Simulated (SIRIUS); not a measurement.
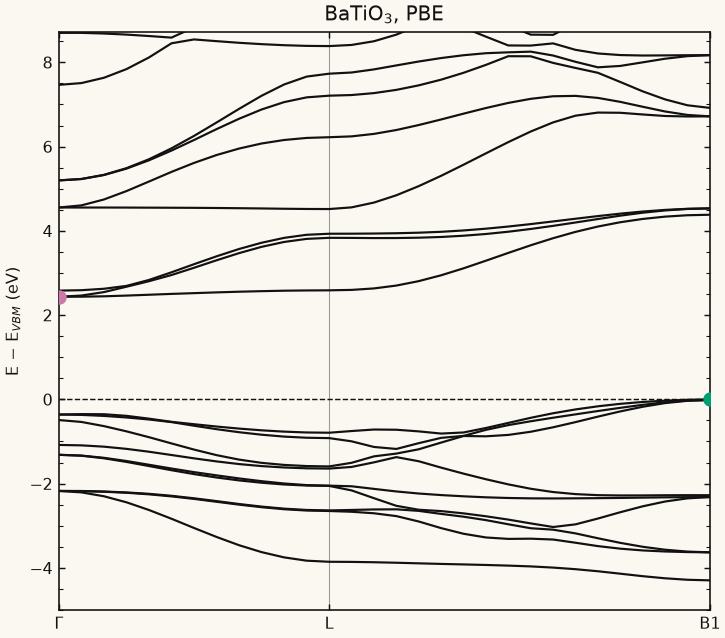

Band structure of BaTiO$_{3}$, space group R3m (No. 160), 5 atoms in the primitive cell (a = 5.655 Å, c = 6.955 Å (hexagonal axes)). Computed with SIRIUS 7.12.0: PBE, all-electron FP-LAPW (Koelling-Harmon valence), no spin polarisation, no spin-orbit coupling, 4×4×4 k mesh. Energies are counted from the top of the valence band.

The bands leave a gap. The gap along this path is 2.44 eV and indirect, from the valence-band top at B1 to the conduction-band bottom at Γ; the smallest direct gap is 2.79 eV, between Γ and L. The top valence level at B1 is a single band, not degenerate (spin aside). The next level lies only 0.01 eV lower. The top valence band spans 0.8 eV and the lowest conduction band 1.9 eV. The direct gaps are 2.79 eV at Γ, 4.38 eV at B1 and 3.38 eV at L.

LDA, GGA and most meta-GGA functionals understate gaps. In reduced coordinates of the cell that was run, L is (0.5, 0, 0) and B1 is (0.5, 0.497, −0.497).

The PBE band structure behind this (5 atoms in its input) needed 6.7 min of wall time on 2 threads of Arm Neoverse V2. The host was shared with other jobs, which can slow a run.
